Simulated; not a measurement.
**Ta₂Si: a changed input and its effect**

System: Ta₂Si (I4/mcm, 6 atoms in the cell).
Method of run A: DFT r2SCAN, scalar-relativistic, plane waves, PAW, no spin polarisation.

The structure derives from a Materials Project entry. Text and figures count atoms from 1; the logs count them from 0 in places.

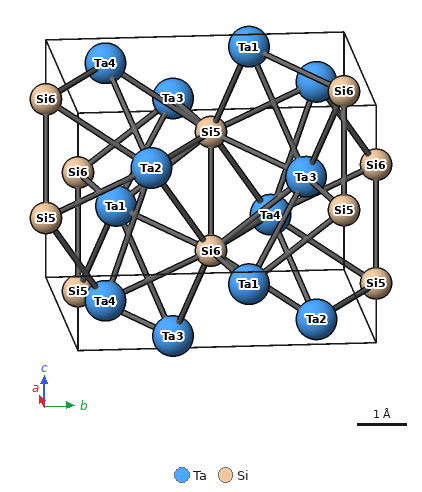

The structure (ball-and-stick view of the cell 2 times as large as that of the calculation, set on its symmetry axes, seen at an oblique angle; atoms are numbered from 1 in the order of the input). An atom can appear more than once, as a periodic image. Near neighbours in the periodic cell (some may lie outside the picture): Ta has 4 Si at 2.63 Å and 3 Ta at 2.86 to 2.94 Å; Si has 2 Si at 2.52 Å and 8 Ta at 2.63 Å.

### Input file, run A
```yaml
crystal:
  lattice:
    - [-3.0877629443, 3.0877629443, 2.5236412193]
    - [3.0877629443, -3.0877629443, 2.5236412193]
    - [3.0877629443, 3.0877629443, -2.5236412193]
  atoms:
    - { symbol: Ta, position: [0.66359321, 0.83640679, 0.5] }
    - { symbol: Ta, position: [0.83640679, 0.33640679, 0.17281358] }
    - { symbol: Ta, position: [0.33640679, 0.16359321, 0.5] }
    - { symbol: Ta, position: [0.16359321, 0.66359321, 0.82718642] }
    - { symbol: Si, position: [0.25, 0.25, 0.0] }
    - { symbol: Si, position: [0.75, 0.75, 0.0] }
basis:
  ecutwfc: 500
kpoints:
  mp_grid: { grid: [6, 6, 6] }
hamiltonian:
  xc: r2scan
scf:
  occupations: { method: gaussian, width: 0.1 }
output:
  forces: true
  stress: true
  eigenvalues: true
```

Command:
```bash
dft run input.yaml --threads 1 --pin off --max-ram 2560MiB --backend cpu --events-out ev --progress --plain --runs-dir out
```

Hardware: 1 thread of Intel Xeon @ 2.90GHz (Ice Lake), 32 GiB of memory available, shared host.

### Output, shortened to warnings, some set-up lines, iterations and results (run A)
```
Basis set: ecut = 500 eV, 2473 PW (Γ), exchange–correlation on 160×160×160 points (64 copies of the dense FFT grid, shifted against one another)
Symmetry: 16 space group operations
k-points: 30 of 216
Initial density: superposition of atomic densities (neutral atoms: chi_scale 0, normalization atom), corrected by the library's trained network
[...]
SCF iter   1: F=—  HF=-41058.996144 eV  |F-HF|=—  |Δ(HF+E_count)|=         —  Δρ=6.03e-3  dr2=2.81e-2  dr2_τ=9.81e-2  ethr=1.77e-3  ⟨swp⟩=5.8  Hψ=4613  notcnv=0
SCF iter   2: F=—  HF=-41059.081608 eV  |F-HF|=—  |Δ(HF+E_count)|=   8.55e-2  Δρ=4.07e-3  dr2=1.07e-2  dr2_τ=7.44e-4  ethr=4.68e-5  ⟨swp⟩=2.0  Hψ=2028  notcnv=0  defer=1
SCF iter   3: F=—  HF=-41059.083687 eV  |F-HF|=—  |Δ(HF+E_count)|=   2.08e-3  Δρ=4.91e-4  dr2=2.28e-4  dr2_τ=1.16e-4  ethr=1.79e-5  ⟨swp⟩=2.0  Hψ=1492  notcnv=0  defer=1
SCF iter   4: F=—  HF=-41059.083712 eV  |F-HF|=—  |Δ(HF+E_count)|=   2.54e-5  Δρ=1.39e-4  dr2=1.55e-5  dr2_τ=8.20e-7  ethr=3.80e-7  ⟨swp⟩=2.3  Hψ=1711  notcnv=0  defer=1
SCF iter   5: F=—  HF=-41059.083711 eV  |F-HF|=—  |Δ(HF+E_count)|=   9.02e-7  Δρ=2.18e-5  dr2=4.55e-7  dr2_τ=1.10e-7  ethr=2.58e-8  ⟨swp⟩=2.7  Hψ=1888  notcnv=0  defer=1
SCF iter   6: F=-41059.083711 eV  HF=-41059.083711 eV  |F-HF|=3.43e-9  |Δ(HF+E_count)|=   5.39e-8  Δρ=8.13e-6  dr2=4.88e-8  dr2_τ=3.96e-9  ethr=1.67e-10  ⟨swp⟩=9.8  Hψ=4822  …
SCF 1 converged in 6 iterations: F = -41059.083711 eV  dr2 = 4.88e-8
SCF converged after 6 iterations
Free energy (F): -41059.083711 eV
Harris-Foulkes:  -41059.083711 eV  (|F-HF|=3.43e-9)
Internal energy: -41059.072748 eV  (E = F + TS)
E sigma→0 (E₀):  -41059.078230 eV
Entropy (-TS):   -0.010963 eV (-1.827 meV/atom)
Fermi energy:    17.490231 eV
--- Per-component energies (eV) ---
  E_band       = -472.522303
  E_kinetic    = 1556.808936
  E_local      = -2485.847091  (includes V_loc(G=0)·N_el)
  E_nonlocal   = 106.724563
  E_hartree    = 892.068179
  E_xc         = -926.282406
  E_vxc        = -995.323886  (∫ρ·V_xc dr)
  E_paw        = -34731.275410  (= ΣΔE_a)
  E_vpaw       = -487.641957  (= ΣTr[D̂ρ^β])
  E_aug_tail   = 0.000329  (compensation charges beyond the density's cutoff)
  E_vtau       = 48.623570  (kinetic-family band-sum trace: ∫τ·v_τ [+ j·A + Jᵃ·Aᵃ] dr)
  E_ewald      = -5468.091862
  E_core_change = -3.177987  (= ΣΔE_core)
  E_smearing   = -0.010963  (= −TS)
  E_closure    = 0.000000  (closes the sum)
  Σ components = -41059.083711   (vs F -41059.083711, Δ=0.00e0)
--- Forces (eV/Å), atoms counted from 1 ---
  atom   1  Ta     0.00220404    -0.00220404     0.00000000
  atom   2  Ta     0.00220404     0.00220404    -0.00000000
  atom   3  Ta    -0.00220404     0.00220404     0.00000000
  atom   4  Ta    -0.00220404    -0.00220404     0.00000000
  atom   5  Si    -0.00000000     0.00000000     0.00000000
  atom   6  Si    -0.00000000     0.00000000     0.00000000
  max |Σ_I F_I| component: 5.55e-17 eV/Å
--- Stress (GPa, compression-positive) ---
       -0.814911       0.000000      -0.000000
        0.000000      -0.814911      -0.000000
        0.000000       0.000000       0.127583
  P = ⅓ Tr σ = -0.5007 GPa (-5.007 kbar)
```

For run B the input was changed thus:
```diff
-  mp_grid: { grid: [6, 6, 6] }
+  mp_grid: { grid: [10, 10, 10] }
+  populations: true
+  write_density: true
+  write_potential: true
+  elf: true
+  volumetric_format: npy
```

What does this change do to the results?

The free energy of run B is 0.42 meV per atom higher, which measures how much it depends on this numerical setting. The number of SCF iterations is the same. The irreducible k-points go from 30 to 102. On the same kind of shared host run B took about 3.6 times as long.

### Output, shortened to warnings, some set-up lines, iterations and results (run B)
```
Basis set: ecut = 500 eV, 2473 PW (Γ), exchange–correlation on 160×160×160 points (64 copies of the dense FFT grid, shifted against one another)
Symmetry: 16 space group operations
k-points: 102 of 1000
Initial density: superposition of atomic densities (neutral atoms: chi_scale 0, normalization atom), corrected by the library's trained network
[...]
SCF iter   1: F=—  HF=-41058.992182 eV  |F-HF|=—  |Δ(HF+E_count)|=         —  Δρ=5.85e-3  dr2=2.36e-2  dr2_τ=9.80e-2  ethr=1.77e-3  ⟨swp⟩=5.7  Hψ=15772  notcnv=0
SCF iter   2: F=—  HF=-41059.078765 eV  |F-HF|=—  |Δ(HF+E_count)|=   8.66e-2  Δρ=4.02e-3  dr2=9.65e-3  dr2_τ=7.53e-4  ethr=3.93e-5  ⟨swp⟩=2.0  Hψ=7020  notcnv=0
SCF iter   3: F=—  HF=-41059.081150 eV  |F-HF|=—  |Δ(HF+E_count)|=   2.39e-3  Δρ=4.58e-4  dr2=1.96e-4  dr2_τ=1.26e-4  ethr=1.61e-5  ⟨swp⟩=2.0  Hψ=5119  notcnv=0
SCF iter   4: F=—  HF=-41059.081187 eV  |F-HF|=—  |Δ(HF+E_count)|=   3.65e-5  Δρ=1.43e-4  dr2=1.57e-5  dr2_τ=9.29e-7  ethr=3.26e-7  ⟨swp⟩=2.3  Hψ=5745  notcnv=0
SCF iter   5: F=—  HF=-41059.081186 eV  |F-HF|=—  |Δ(HF+E_count)|=   5.50e-7  Δρ=2.41e-5  dr2=5.28e-7  dr2_τ=1.27e-7  ethr=2.62e-8  ⟨swp⟩=2.0  Hψ=5101  notcnv=0
SCF iter   6: F=-41059.081186 eV  HF=-41059.081186 eV  |F-HF|=1.10e-8  |Δ(HF+E_count)|=   1.08e-7  Δρ=9.29e-6  dr2=5.81e-8  dr2_τ=4.45e-9  ethr=1.67e-10  ⟨swp⟩=14.3  Hψ=27958 …
SCF 1 converged in 6 iterations: F = -41059.081186 eV  dr2 = 5.81e-8
SCF converged after 6 iterations
Free energy (F): -41059.081186 eV
Harris-Foulkes:  -41059.081186 eV  (|F-HF|=1.10e-8)
Internal energy: -41059.066252 eV  (E = F + TS)
E sigma→0 (E₀):  -41059.073719 eV
Entropy (-TS):   -0.014935 eV (-2.489 meV/atom)
Fermi energy:    17.510796 eV
--- Per-component energies (eV) ---
  E_band       = -472.677423
  E_kinetic    = 1556.797586
  E_local      = -2485.612634  (includes V_loc(G=0)·N_el)
  E_nonlocal   = 106.666406
  E_hartree    = 891.897323
  E_xc         = -926.282603
  E_vxc        = -995.311768  (∫ρ·V_xc dr)
  E_paw        = -34731.262810  (= ΣΔE_a)
  E_vpaw       = -487.622553  (= ΣTr[D̂ρ^β])
  E_aug_tail   = 0.000329  (compensation charges beyond the density's cutoff)
  E_vtau       = 48.614877  (kinetic-family band-sum trace: ∫τ·v_τ [+ j·A + Jᵃ·Aᵃ] dr)
  E_ewald      = -5468.091862
  E_core_change = -3.177987  (= ΣΔE_core)
  E_smearing   = -0.014935  (= −TS)
  E_closure    = -0.000000  (closes the sum)
  Σ components = -41059.081186   (vs F -41059.081186, Δ=0.00e0)
--- Forces (eV/Å), atoms counted from 1 ---
  atom   1  Ta     0.00016517    -0.00016517     0.00000000
  atom   2  Ta     0.00016517     0.00016517     0.00000000
  atom   3  Ta    -0.00016517     0.00016517    -0.00000000
  atom   4  Ta    -0.00016517    -0.00016517     0.00000000
  atom   5  Si     0.00000000     0.00000000     0.00000000
  atom   6  Si     0.00000000     0.00000000     0.00000000
  max |Σ_I F_I| component: 2.78e-17 eV/Å
--- Stress (GPa, compression-positive) ---
       -0.567684      -0.000000       0.000000
       -0.000000      -0.567684       0.000000
        0.000000       0.000000      -0.231274
  P = ⅓ Tr σ = -0.4555 GPa (-4.555 kbar)
--- Löwdin populations: 6 sites ---
  site symbol       q [e]
     0     Ta     12.7630
     1     Ta     12.7630
     2     Ta     12.7630
     3     Ta     12.7630
     4     Si      4.1701
     5     Si      4.1701
  spilling = 0.010126 (of n_electrons = 60.000000)
```

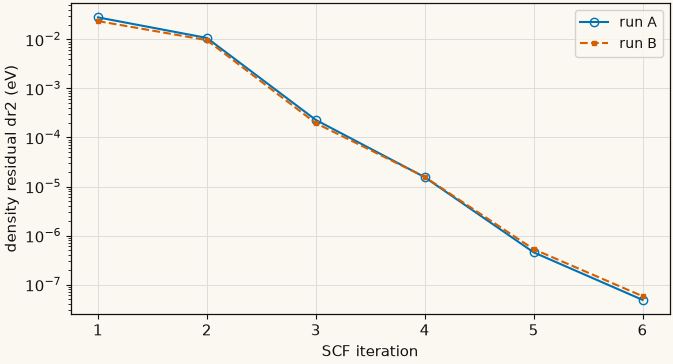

Convergence of the two runs: density residual dr2 against the SCF iteration. Run A takes 6 iterations in all, and run B takes 6.

### The two runs side by side

```csv
quantity,run A,run B
outcome,converged,converged
free energy per atom (eV),−6843.1806,−6843.1802
"energy per atom, smearing taken to zero (eV)",−6843.1797,−6843.1790
gap on the mesh (eV),0.00,0.00
pressure (GPa),−0.50,−0.46
largest force (eV/Å),0.003,0.000
SCF iterations,6,6
irreducible k-points,30,102
plane waves at Γ,2473,2473
wall time (shared host),9.3 s,34 s
```

For both runs: Spin–orbit coupling is left out, which matters for Ta.
